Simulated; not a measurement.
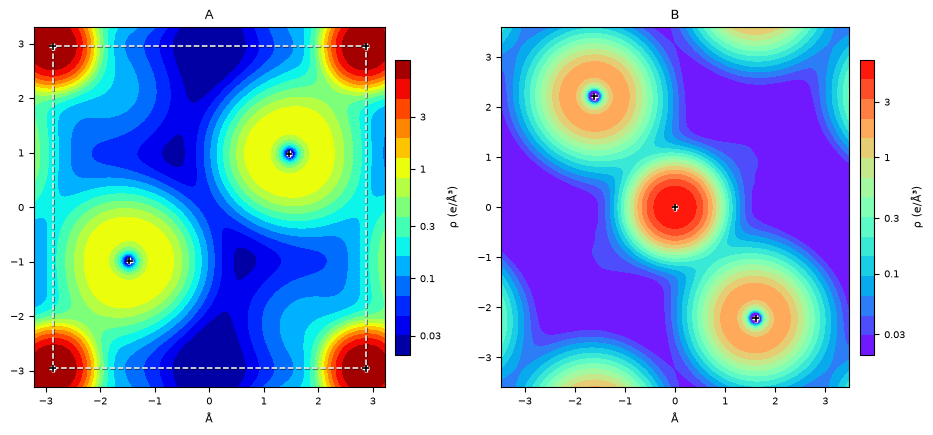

The valence charge density (pseudo) of 2 systems, each on a plane through atoms (crosses mark nuclei in the plane).

The calculation used an electronic-structure code, DFT, HSE06, plane waves, PAW.

System 1: TiS2, the (110) plane of the conventional cell. Space group P-3m1; started from the 1T (CdI2) bulk prototype, which need not be the ambient phase; computed without spin polarisation.

System 2: CaCl2, the (001) plane of the conventional cell. Space group Pnnm; started from the measured structure prototype, which need not be the ambient phase; changed on purpose from its base cell (uniaxial z strain -4.0%).

```
Ca Cl
1.0
     6.24700    0.00000    0.00000
     0.00000    6.49208    0.00000
     0.00000    0.00000    3.98792
Ca Cl
2 4
Cartesian
  0.0000 0.0000 0.0000
  3.1235 3.2460 1.9940
  1.6080 2.2156 0.0000
  4.6390 4.2765 0.0000
  4.7315 1.0305 1.9940
  1.5155 5.4616 1.9940
```

Question: Which map belongs to which system?

Answer: Panel A is system 1, TiS2: the plane holds Ti and S. Ti–S (2.42 Å): ρ is about 0.5 e/Å³ halfway. Panel B is system 2, CaCl2: the plane holds Ca and Cl. Ca–Cl (2.74 Å): the density is about 0.21 e/Å³ at the midpoint.

Of two timed runs behind this (HSE06 single point; inputs of 3 to 6 atoms), the shorter took 43 s of wall time and the longer 68 s, on 2 to 4 threads of Arm Neoverse V1. Launch command of the longer: `dft run input.yaml --threads 2 --pin off --max-ram 2211MiB --backend cpu --events-out ev --progress --plain --runs-dir out`. The hosts were shared with other jobs. The program was a development build.
